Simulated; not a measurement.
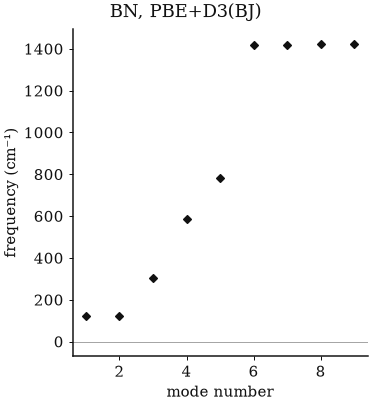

Figure. Zone-centre optical phonon frequencies (the three acoustic modes are left out) for BN, space group P6_3/mmc (No. 194).

No frequency is imaginary, so the structure is stable to these displacements (zone-boundary modes weren't tested here). The highest mode lies at 1424.2 cm⁻¹ (without the field of polar modes). The optical modes lie at 122.0 (×2), 306.2, 586.5, 781.0, 1416.7 (×2), 1424.2 (×2) cm⁻¹.

Computed with an electronic-structure code: harmonic phonon frequencies at the zone centre with atoms at rest in the given cell, without the long-range term of polar modes, the three translations left out, imaginary frequencies are negative; plane waves with PAW datasets, Γ-centred k mesh. Level: PBE with D3(BJ), no spin polarisation.

wave cutoff 420 eV; k mesh 12×12×4; occupations fixed; pressure 18 GPa; phonon method linear response.

The given structure:
```yaml
crystal:
  lattice:
    - [2.47608, 0.00000, 0.00000]
    - [-1.23804, 2.14435, 0.00000]
    - [0.00000, 0.00000, 5.36486]
  atoms:
    - { symbol: B, position: [0.33333, 0.66667, 0.25000] }
    - { symbol: B, position: [0.66667, 0.33333, 0.75000] }
    - { symbol: N, position: [0.33333, 0.66667, 0.75000] }
    - { symbol: N, position: [0.66667, 0.33333, 0.25000] }
```

Limits of the calculation: a known weakness of the program can leave such a cell on a higher state.

Input of the run:
```
crystal:
  lattice:
    - [2.4760794818, 0.0, 0.0]
    - [-1.2380397409, 2.144347733, 0.0]
    - [0.0, 0.0, 5.364859054]
  atoms:
    - { symbol: B, position: [0.3333333333, 0.6666666667, 0.25] }
    - { symbol: B, position: [0.6666666667, 0.3333333333, 0.75] }
    - { symbol: "N", position: [0.3333333333, 0.6666666667, 0.75] }
    - { symbol: "N", position: [0.6666666667, 0.3333333333, 0.25] }
basis:
  ecutwfc: 420
kpoints:
  mp_grid: { grid: [12, 12, 4] }
hamiltonian:
  xc: pbe
  dispersion: d3bj
scf:
  occupations: { method: fixed }
output:
  eigenvalues: true
phonons:
  method: dfpt
  dielectric: true
  rigid_motions: translations
  eigenvectors: true
```

Run as:
```bash
dft run input.yaml --threads 1 --pin off --max-ram 3072MiB --backend cpu --events-out ev --progress --plain --runs-dir out
```

Time and hardware: the PBE+D3(BJ) phonon run behind this needed 46 s of wall time on one thread of Intel Xeon Platinum 8488C (Sapphire Rapids), with a peak memory of 0.59 GiB. The host was shared with other jobs. The program was a development build.
